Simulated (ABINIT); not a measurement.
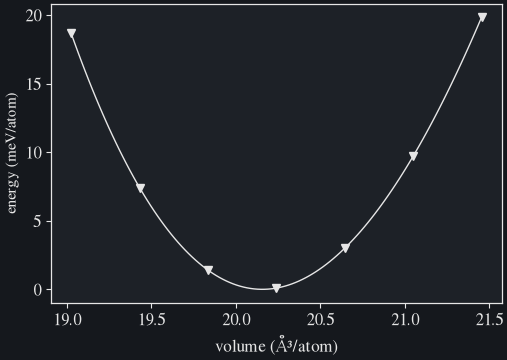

The figure shows the energy against volume.

Calculation (ABINIT 10.8.3): plane-wave DFT, no spin polarisation; energies at scaled volumes of the given cell, shape and fractions fixed, counted from the fit's minimum, third-order Birch-Murnaghan fit. Level: PBEsol.

**For which of these solids was it computed?**
A. GaP, F-43m (No. 216)
B. BP, F-43m (No. 216)
C. Nb, Im-3m (No. 229)

A, GaP: energy from 0.11 meV/atom to 19.84 meV/atom, V0 20.16 Å³/atom, B0 85 GPa. The others give: BP, energy from 0.61 meV/atom to 27.39 meV/atom, V0 11.56 Å³/atom, B0 169 GPa; Nb, energy from 0 meV/atom to 104 meV/atom, V0 17.59 Å³/atom, B0 183 GPa.

For BP, limits of the calculation: pressures at fixed basis lie under the slope of the energies.

For GaP, limits of the calculation: pressures at fixed basis lie under the slope of the energies.

For Nb, limits of the calculation: pressures at fixed basis lie under the slope of the energies.

Time and hardware: 3 timed runs behind this (PBEsol equation of state) needed 50 to 84 s of wall time each, on one thread of various AMD EPYC and Arm Neoverse processors. Launch command: `abinit run.abi > log 2>&1`. The hosts were shared with other jobs.
